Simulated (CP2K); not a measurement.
# Energy of LaBi along an even scaling of the cell

System: LaBi (Fm-3m, 2 atoms in the cell).
Method: Kohn-Sham DFT of a periodic cell, r2SCAN, GTH-SCAN with UZH-TZVP basis, no spin polarisation (CP2K 2026.2).

The 6 runs differ only in the geometry, by an even scaling of the cell at fixed fractional positions. The structure derives from an entry of the Crystallography Open Database.

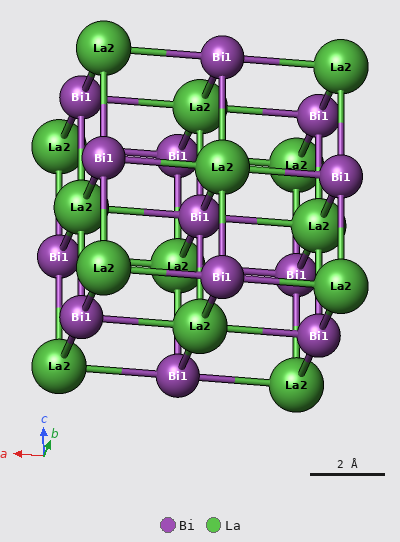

Figure 1. The structure of run 4 (ball-and-stick view of the cell 4 times as large as that of the calculation, set on its symmetry axes, seen at an oblique angle; atoms are numbered from 1 in the order of the input). An atom can appear more than once, as a periodic image.

### Input of run 4
```
&GLOBAL
  PROJECT labi_eos
  RUN_TYPE ENERGY_FORCE
  PRINT_LEVEL LOW
&END GLOBAL
&FORCE_EVAL
  METHOD QS
  STRESS_TENSOR ANALYTICAL
  &DFT
    BASIS_SET_FILE_NAME BASIS_MOLOPT_UZH
    BASIS_SET_FILE_NAME BASIS_MOLOPT_UCL
    POTENTIAL_FILE_NAME POTENTIAL_UZH
    WFN_RESTART_FILE_NAME previous-RESTART.kp
    &MGRID
      CUTOFF 675
      REL_CUTOFF 60
      NGRIDS 5
    &END MGRID
    &QS
      METHOD GPW
      EPS_DEFAULT 1.0E-10
    &END QS
    &KPOINTS
      SCHEME MONKHORST-PACK 7 7 7
      GAMMA_CENTERED T
      SYMMETRY T
      SYMMETRY_BACKEND SPGLIB
    &END KPOINTS
    &SCF
      SCF_GUESS RESTART
      EPS_SCF 1.0E-6
      MAX_SCF 100
      ADDED_MOS 15
      CHOLESKY OFF
      EPS_EIGVAL 1.0E-7
      &DIAGONALIZATION ON
        ALGORITHM STANDARD
      &END DIAGONALIZATION
      &MIXING ON
        METHOD BROYDEN_MIXING
        ALPHA 0.4
        BETA 1.5
        NBUFFER 8
      &END MIXING
      &SMEAR ON
        METHOD FERMI_DIRAC
        ELECTRONIC_TEMPERATURE 116.05
      &END SMEAR
    &END SCF
    &XC
      &XC_FUNCTIONAL
        &MGGA_X_R2SCAN
        &END MGGA_X_R2SCAN
        &MGGA_C_R2SCAN
        &END MGGA_C_R2SCAN
      &END XC_FUNCTIONAL
    &END XC
    &PRINT
      &KPOINTS ON
      &END KPOINTS
      &MULLIKEN ON
      &END MULLIKEN
      &MO ON
        ENERGIES T
        OCCUPATION_NUMBERS T
        &EACH
          QS_SCF 0
        &END EACH
        ADD_LAST NUMERIC
      &END MO
    &END PRINT
  &END DFT
  &SUBSYS
    &CELL
      A 4.6728996695 0.0000000000 0.0000000000
      B 2.3364498347 4.0468498231 0.0000000000
      C 2.3364498347 1.3489499410 3.8154066032
      PERIODIC XYZ
    &END CELL
    &COORD
      SCALED
      Bi  0.5000000000 0.5000000000 0.5000000000
      La  0.0000000000 0.0000000000 0.0000000000
    &END COORD
    &KIND Bi
      BASIS_SET TZVP-MOLOPT-SCAN-GTH-q5
      POTENTIAL GTH-SCAN-q5
    &END KIND
    &KIND La
      BASIS_SET TZVP-MOLOPT-SR-GTH-q11
      POTENTIAL GTH-SCAN-q11
    &END KIND
    &PRINT
      &ATOMIC_COORDINATES ON
      &END ATOMIC_COORDINATES
      &CELL ON
      &END CELL
      &SYMMETRY ON
      &END SYMMETRY
    &END PRINT
  &END SUBSYS
  &PRINT
    &FORCES ON
    &END FORCES
    &STRESS_TENSOR ON
    &END STRESS_TENSOR
  &END PRINT
&END FORCE_EVAL
```

Command:
```bash
OMP_NUM_THREADS=1 cp2k.psmp -i labi_eos.inp -o labi_eos.out
```

Lattice vectors (Å) and fractional positions of run 4:
```
   4.672900    0.000000    0.000000
   2.336450    4.046850    0.000000
   2.336450    1.348950    3.815407
Bi  0.500000  0.500000  0.500000
La  0.000000  0.000000  0.000000
```

Run 5 differs from it as follows:
```diff
-      A 4.6728996695 0.0000000000 0.0000000000
-      B 2.3364498347 4.0468498231 0.0000000000
-      C 2.3364498347 1.3489499410 3.8154066032
+      A 4.7032440241 0.0000000000 0.0000000000
+      B 2.3516220120 4.0731288051 0.0000000000
+      C 2.3516220120 1.3577096017 3.8401826649
```

### Results, with one run withheld

```csv
run,volume per atom (Å³),"free energy per atom, from the lowest run given (meV)",pressure (GPa)
1,33.246,69.22,6.65
2,33.954,43.31,5.11
3,34.661,23.90,3.71
4,36.076,2.21,1.28
5,36.783,?,?
6,37.490,0.00,−0.72
```

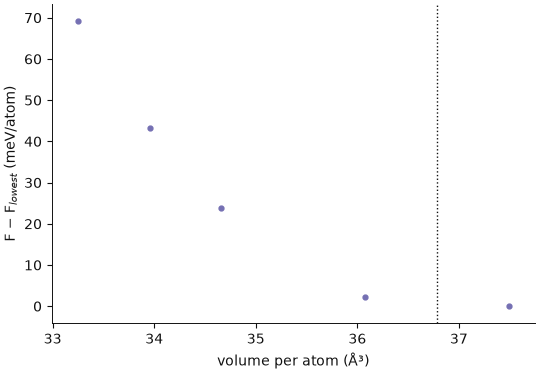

Figure 2. Free energy per atom of the runs given; the dotted line marks run 5.

What should run 5 give?

A cubic polynomial in V^(−2/3) (the Birch–Murnaghan form), fitted to the 5 runs given, misses them by at most 0.01 meV per atom. With x = V^(−2/3) − 0.09340 Å⁻², it reads F = 16.093 + 10621 x + 1.6267e+06 x² − 5.0602e+05 x³ (meV per atom). At run 5 it gives −1.10 meV per atom, and the run itself gives −1.10. The slope of the fit gives a pressure −dF/dV of 0.23 GPa there, and the run prints 0.23 GPa. The fit has its minimum at 36.951 Å³ per atom, where V d²F/dV² gives 51.1 GPa: the bulk modulus at this level, since symmetry fixes the shape and the positions.

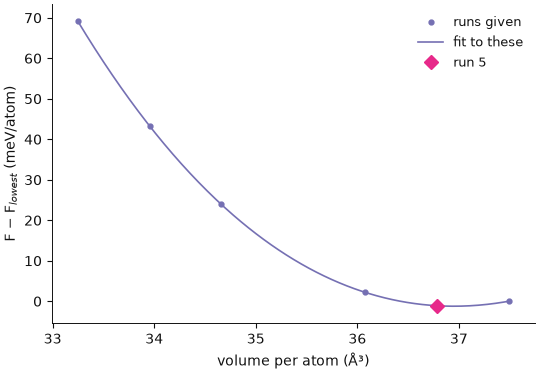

Figure 3. The fit and the withheld run.

### Some lines of the output (run 5)
```
[...]
 MO| E(Fermi):            0.224150 a.u.          6.099434 eV
 MO| Band gap:            0.163645 a.u.          4.453011 eV
 MO| Band gap:            0.112958 a.u.          3.073747 eV
 MO| Band gap:            0.052761 a.u.          1.435710 eV
 MO| Band gap:            0.046164 a.u.          1.256176 eV
 MO| Band gap:            0.104047 a.u.          2.831254 eV
 MO| Band gap:            0.157525 a.u.          4.286478 eV
 MO| Band gap:            0.129726 a.u.          3.530018 eV
 MO| Band gap:            0.090057 a.u.          2.450565 eV
 MO| Band gap:            0.088099 a.u.          2.397307 eV
 MO| Band gap:            0.124164 a.u.          3.378684 eV
 MO| Band gap:            0.127312 a.u.          3.464327 eV
 MO| Band gap:            0.154737 a.u.          4.210604 eV
 MO| Band gap:            0.117556 a.u.          3.198850 eV
```

Notes: Spin–orbit coupling is left out, which matters for Bi.

Time and hardware: 6 timed runs behind this (r2SCAN single point; inputs of 2 atoms) needed 2.8 to 3.7 min of wall time each (median 3.3 min), on one thread of Arm Neoverse V2. The hosts were shared with other jobs.
